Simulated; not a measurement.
CoSn2

The calculation's input:

```
crystal:
  lattice:
    - [-3.1825, 3.1825, 2.7285]
    - [3.1825, -3.1825, 2.7285]
    - [3.1825, 3.1825, -2.7285]
  atoms:
    - { symbol: Co, position: [0.25, 0.25, 0.0], spin: 1.22 }
    - { symbol: Co, position: [0.75, 0.75, 0.0], spin: -1.39 }
    - { symbol: Sn, position: [0.658, 0.158, 0.816] }
    - { symbol: Sn, position: [0.158, 0.342, 0.5] }
    - { symbol: Sn, position: [0.342, 0.842, 0.184] }
    - { symbol: Sn, position: [0.842, 0.658, 0.5] }
basis:
  ecutwfc: 500
kpoints:
  mp_grid: { grid: [8, 8, 8] }
hamiltonian:
  xc: r2scan
scf:
  occupations: { method: gaussian, width: 0.1 }
output:
  forces: true
  stress: true
  eigenvalues: true
  populations: true
  write_density: true
  write_potential: true
  elf: true
  volumetric_format: npy
magnetization:
  spin_polarized: true
```

Command:

```sh
dft run input.yaml --threads 1 --pin off --max-ram 2560MiB --backend cpu --events-out ev --progress --plain --runs-dir out
```

Below, planes, directions and counts refer to the cell of the magnetic structure (a = 6.37 Å, b = 6.37 Å, c = 5.46 Å, α = 90.00°, β = 90.00°, γ = 90.00°).

Space group I4/mcm (the run itself found I422); not relaxed (largest force 0.9 eV/Å); spin-polarised.

Method: DFT r2SCAN, scalar-relativistic, plane waves, PAW.

In a PAW calculation such maps are meaningful between the atoms, not at the nuclei.

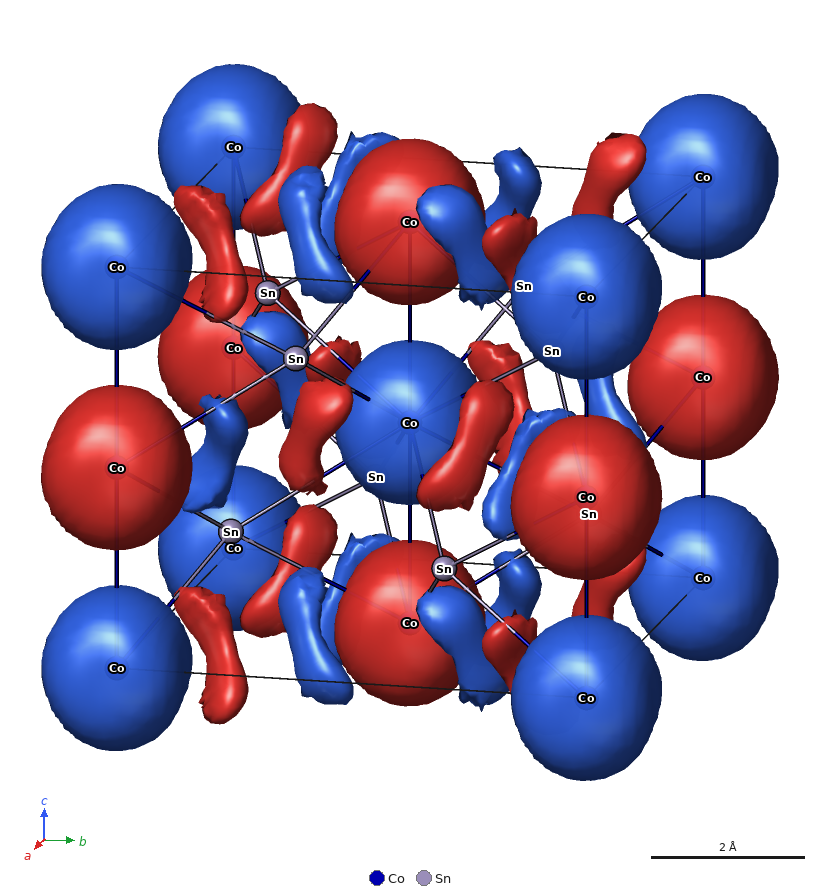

Figure 1. Isosurfaces of the magnetisation density (up minus down) at +0.015 (blue) and −0.015 e/Å³ (red), seen slightly off an axis. Sticks mark near contacts.

**Which atoms carry the moments, and with what signs?**

The largest spin moments sit on Co: +1.0 μB (×2) and −1.0 μB (×2) in one cell of 12 atoms: antiferromagnetic in this solution, which needn't be the ground state, with every nearest magnetic neighbour opposed. The cell of the calculation (6 atoms) carries 0.0 μB of net spin moment.

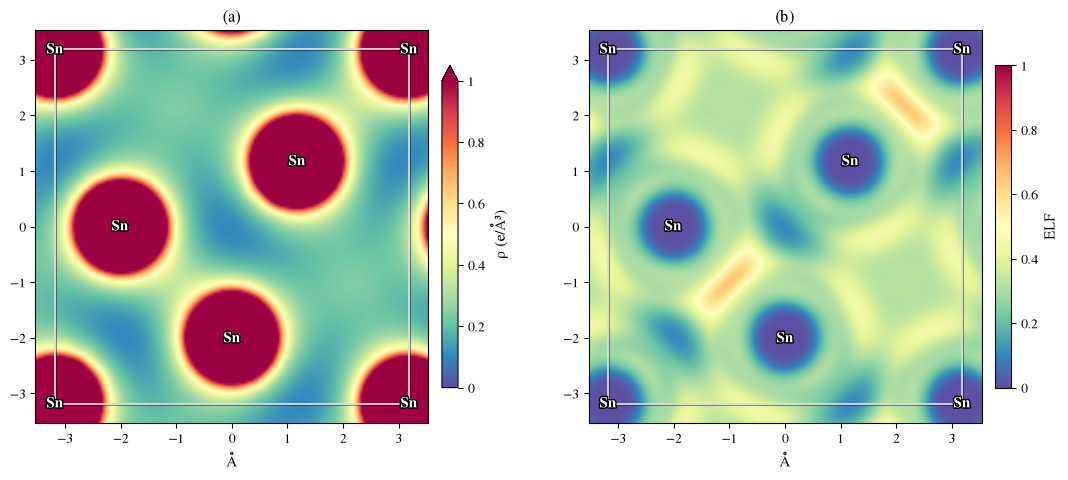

Figure 2. (a) valence pseudo-density; (b) electron localisation function on the (001) plane of the cell of the magnetic structure.

**Describe what can be read from this map.**

- The plane passes through Sn nuclei.
- Sn–Sn (2.84 Å): ρ at the midpoint is about 0.35 e/Å³; the ELF peaks at about 0.65 between the atoms.
- Between the atoms the lowest density in this plane is 0.1 e/Å³.

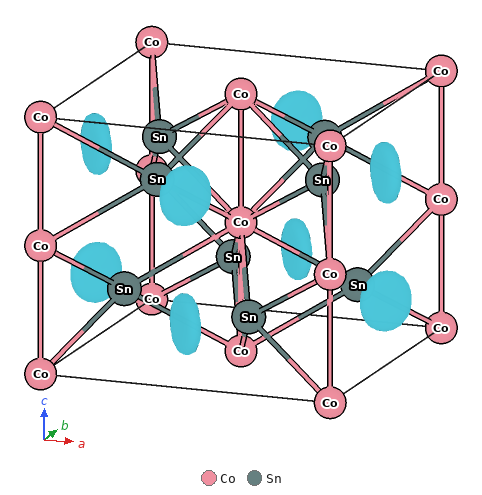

Figure 3. Isosurface of the electron localisation function at 0.55 (cyan), seen slightly off an axis. Only the valence region is drawn (cores and ρ < 0.01 e/Å³ removed). Sticks mark near contacts.

**Identify the bonds, lone pairs and shells in this picture.**

At this value the surface marks out four regions between bonded Sn–Sn atoms, counted in one cell of 12 atoms. Regions shared between cells count once. Along the contacts the grid gives the following. Co–Co (2.73 Å): the ELF is about 0.30 at the midpoint. Co–Sn (2.76 Å): the ELF is about 0.40 at the midpoint.

**Metal or insulator at this level of theory?**

It is gapless in this calculation (a metal or semimetal).

Time and hardware: a run of the r2SCAN single point behind this (6 atoms in its input) took 11 min of wall time on one thread of Intel Xeon at 2.5 GHz (Skylake/Cascade Lake), with a peak memory of 1.1 GiB. The host was shared, so the time is rough. The program was a development build.
